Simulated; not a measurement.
## Energy of GaN along an even scaling of the cell

System: GaN (F-43m, 2 atoms in the cell).
Method: Kohn-Sham DFT of a periodic cell, PBEsol with D3(BJ), built-in PAW, no spin polarisation.

The 6 runs differ only in the geometry, by an even scaling of the cell at fixed fractional positions. The structure derives from a Materials Project entry.

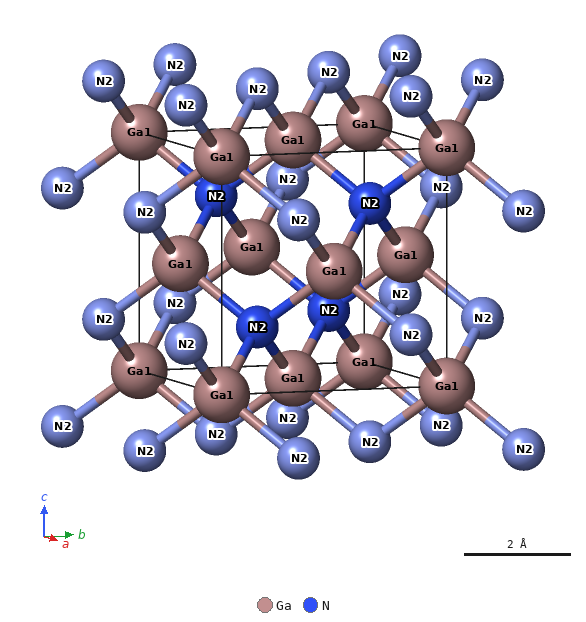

Figure 1. The structure of run 4 (ball-and-stick view of the cell 4 times as large as that of the calculation, set on its symmetry axes, seen slightly off an axis; neighbours outside the cell are drawn fainter; atoms are numbered from 1 in the order of the input).

### Input of run 4
```yaml
crystal:
  lattice:
    - [0.0, 2.2684248875, 2.2684248875]
    - [2.2684248875, 0.0, 2.2684248875]
    - [2.2684248875, 2.2684248875, 0.0]
  atoms:
    - { symbol: Ga, position: [0.0, 0.0, 0.0] }
    - { symbol: "N", position: [0.25, 0.25, 0.25] }
hamiltonian:
  xc: pbesol
  pseudopotentials: { kind: paw }
  dispersion: d3bj
kpoints:
  mp_grid: { grid: [10, 10, 10] }
scf:
  occupations: { method: fermi_dirac, width: 0.05 }
output:
  forces: true
  stress: true
  eigenvalues: true
```

Command:
```bash
dft run input.yaml --threads 2 --pin off --max-ram 5120MiB --backend cpu --events-out ev --progress --plain --runs-dir out
```

Run 3 differs from it as follows:
```diff
-    - [0.0, 2.2684248875, 2.2684248875]
-    - [2.2684248875, 0.0, 2.2684248875]
-    - [2.2684248875, 2.2684248875, 0.0]
+    - [0.0, 2.2535006075, 2.2535006075]
+    - [2.2535006075, 0.0, 2.2535006075]
+    - [2.2535006075, 2.2535006075, 0.0]
```

### Results, with one run withheld

```csv
run,volume per atom (Å³),"free energy per atom, from the lowest run given (meV)",pressure (GPa),gap on the mesh (eV)
1,10.986,2.23,3.69,1.92
2,11.215,0.00,−0.50,1.79
3,11.444,?,?,?
4,11.673,11.92,−7.60,1.54
5,11.902,24.96,−10.60,1.42
6,12.131,42.07,−13.29,1.29
```

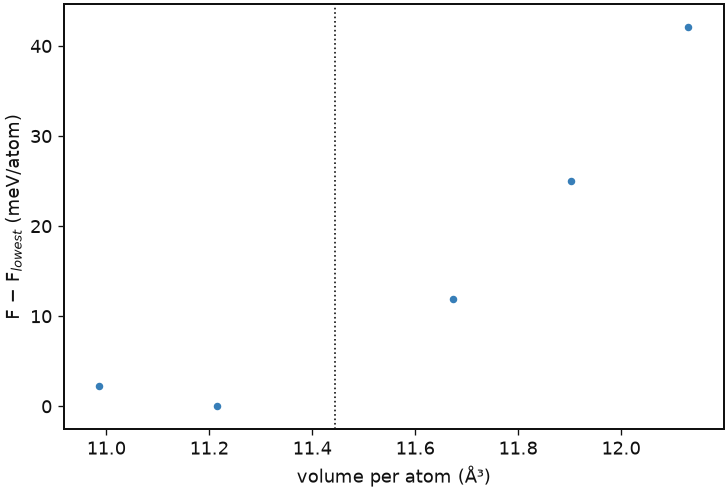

Figure 2. Free energy per atom of the runs given; the dotted line marks run 3.

Estimate the energy of run 3 from the others.

A cubic polynomial in V^(−2/3) (the Birch–Murnaghan form), fitted to the 5 runs given, misses them by under 0.01 meV per atom. With x = V^(−2/3) − 0.19550 Å⁻², it reads F = 7.4532 − 3382.7 x + 3.8002e+05 x² + 3.5486e+05 x³ (meV per atom). At run 3 it gives 3.43 meV per atom, and the run itself gives 3.46. The slope of the fit gives a pressure −dF/dV of −4.23 GPa there, and the run prints −4.24 GPa. The fit has its minimum at 11.187 Å³ per atom, where V d²F/dV² gives 196 GPa: the bulk modulus at this level, since symmetry fixes the shape and the positions. The gap on the mesh goes, without turning, from 1.92 eV in run 1 to 1.29 eV in run 6; run 3 has 1.66 eV. These are gaps of this functional on this mesh, which can miss the band edges; they aren't the measured gap.

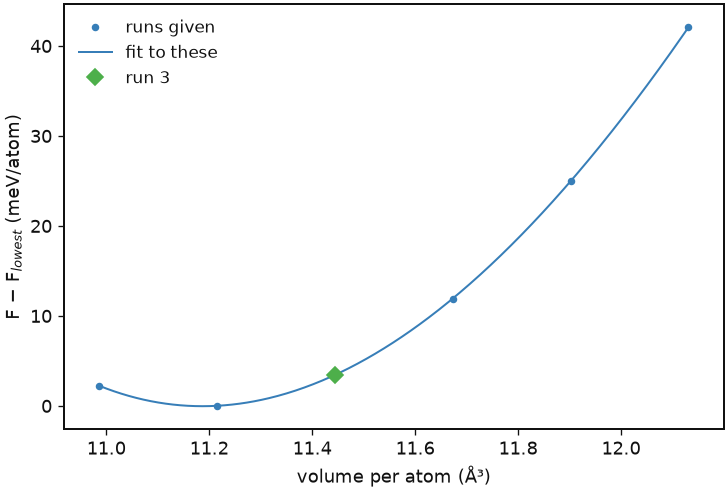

Figure 3. The fit and the withheld run.

### Output, shortened to warnings, some set-up lines, iterations and results (run 3)
```
Basis set: ecut = 420 eV, 459 PW (Γ), exchange–correlation on 48×48×48 points (8 copies of the dense FFT grid, shifted against one another)
Symmetry: 24 space group operations
k-points: 47 of 1000 (time reversal used)
Initial density: superposition of atomic densities (neutral atoms: chi_scale 0, normalization atom), corrected by the library's trained network
[...]
SCF iter   1: F=—  HF=-4123.285020 eV  |F-HF|=—  |Δ(HF+E_count)|=         —  Δρ=1.23e-2  dr2=3.37e-2  ethr=1.77e-3  ⟨swp⟩=5.0  Hψ=3171  notcnv=0
SCF iter   2: F=—  HF=-4123.276587 eV  |F-HF|=—  |Δ(HF+E_count)|=   8.43e-3  Δρ=4.09e-3  dr2=4.34e-3  ethr=1.87e-4  ⟨swp⟩=2.0  Hψ=1166  notcnv=0
SCF iter   3: F=—  HF=-4123.275504 eV  |F-HF|=—  |Δ(HF+E_count)|=   1.08e-3  Δρ=1.03e-3  dr2=1.01e-4  ethr=2.41e-5  ⟨swp⟩=2.5  Hψ=1039  notcnv=0
SCF iter   4: F=—  HF=-4123.275417 eV  |F-HF|=—  |Δ(HF+E_count)|=   8.63e-5  Δρ=3.23e-4  dr2=7.99e-6  ethr=5.62e-7  ⟨swp⟩=2.1  Hψ=970  notcnv=0
SCF iter   5: F=—  HF=-4123.275418 eV  |F-HF|=—  |Δ(HF+E_count)|=   9.24e-7  Δρ=2.69e-5  dr2=1.15e-7  ethr=4.44e-8  ⟨swp⟩=2.1  Hψ=970  notcnv=0
SCF iter   6: F=-4123.275418 eV  HF=-4123.275418 eV  |F-HF|=5.16e-10  |Δ(HF+E_count)|=   1.87e-8  Δρ=3.81e-6  dr2=1.30e-9  ethr=5.56e-10  ⟨swp⟩=4.2  Hψ=1946  notcnv=0
SCF 1 converged in 6 iterations: F = -4123.275418 eV  dr2 = 1.30e-9
SCF converged after 6 iterations
Free energy (F): -4123.275418 eV
Harris-Foulkes:  -4123.275418 eV  (|F-HF|=5.16e-10)
Internal energy: -4123.275418 eV  (E = F + TS)
E sigma→0 (E₀):  -4123.275418 eV
Fermi energy:    10.386043 eV
--- Per-component energies (eV) ---
  E_band       = -8.216339
  E_kinetic    = 246.426447
  E_local      = -1949.944109  (includes V_loc(G=0)·N_el)
  E_nonlocal   = 475.410129
  E_hartree    = 895.321084
  E_xc         = -127.612421
  E_vxc        = -133.757793  (∫ρ·V_xc dr)
  E_paw        = -2075.891948  (= ΣΔE_a)
  E_vpaw       = -436.993605  (= ΣTr[D̂ρ^β])
  E_aug_tail   = 0.000130  (compensation charges beyond the density's cutoff)
  E_ewald      = -1587.434954
  E_disp       = -0.440853  (pairwise vdW)
  E_core_change = 0.891077  (= ΣΔE_core)
  E_smearing   = -0.000000  (= −TS)
  E_closure    = -0.000000  (closes the sum)
  Σ components = -4123.275418   (vs F -4123.275418, Δ=0.00e0)
--- Forces (eV/Å), atoms counted from 1 ---
  atom   1  Ga     0.00000000    -0.00000000     0.00000000
  atom   2  N     -0.00000000     0.00000000    -0.00000000
  max |Σ_I F_I| component: 5.55e-17 eV/Å
--- Stress (GPa, compression-positive) ---
       -4.244268       0.000000      -0.000000
       -0.000000      -4.244268       0.000000
       -0.000000       0.000000      -4.244268
  P = ⅓ Tr σ = -4.2443 GPa (-42.443 kbar)
```

Run times: 6 timed runs behind this (PBEsol+D3(BJ) single point; inputs of 2 atoms) took 0.64 to 0.97 s of wall time each (median 0.71 s), on 2 threads of Intel Xeon Platinum 8581C (Emerald Rapids). The hosts were shared, and the program was a development build.
